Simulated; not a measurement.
System: WSeS, space group P-3m1 (No. 164).

Starting cell:
```yaml
crystal:
  lattice:
    - [3.23343, 0.00000, 0.00000]
    - [-1.61672, 2.80023, 0.00000]
    - [0.00000, 0.00000, 12.82758]
  atoms:
    - { symbol: W, position: [0.33333, 0.66667, 0.25978] }
    - { symbol: W, position: [0.66667, 0.33333, 0.74022] }
    - { symbol: Se, position: [0.33333, 0.66667, 0.87264] }
    - { symbol: Se, position: [0.66667, 0.33333, 0.12736] }
    - { symbol: S, position: [0.66667, 0.33333, 0.37905] }
    - { symbol: S, position: [0.33333, 0.66667, 0.62095] }
```

Computed with an electronic-structure code: Born effective charges by linear response at the zone centre, in units of the proton charge, Cartesian axes of the given cell; DFT, r2SCAN, plane waves, PAW. Level: r2SCAN, no spin polarisation.

- periodic directions: 3
- potentials: PAW
- wave cutoff: 500 eV
- k mesh: 9×9×2

Describe the result: the mean Born effective charge of each atom. The cases: W 1; W 2; Se 1; Se 2; S 1; S 2.

W 1 and W 2 share the largest size, 0.65 e, and the charges add up to 0.00 e. Se 1 and Se 2 are equally anisotropic; for Se 1: its diagonal components run from 0.24 to 0.64 e.

| atom | mean Born effective charge (e) | Born charge xx (e) | Born charge zz (e) |
| --- | --- | --- | --- |
| W 1 | −0.646 | −0.756 | −0.426 |
| W 2 | −0.646 | −0.756 | −0.426 |
| Se 1 | 0.506 | 0.639 | 0.240 |
| Se 2 | 0.506 | 0.639 | 0.240 |
| S 1 | 0.140 | 0.117 | 0.186 |
| S 2 | 0.140 | 0.117 | 0.186 |

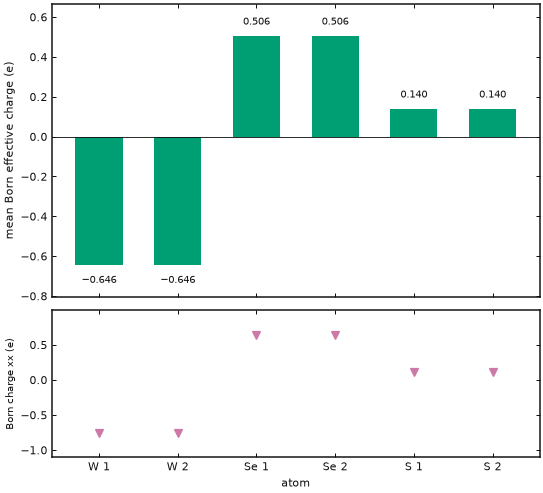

Run time: the run behind this (6 atoms in its input) took 3.1 min on 4 threads of Arm Neoverse V2, with a peak memory of 2.2 GiB. Command: `dft run input.yaml --threads 4 --pin off --max-ram 5529MiB --backend cpu --events-out ev --progress --plain --runs-dir out`. The host was shared, so the time is rough. The program was a development build.
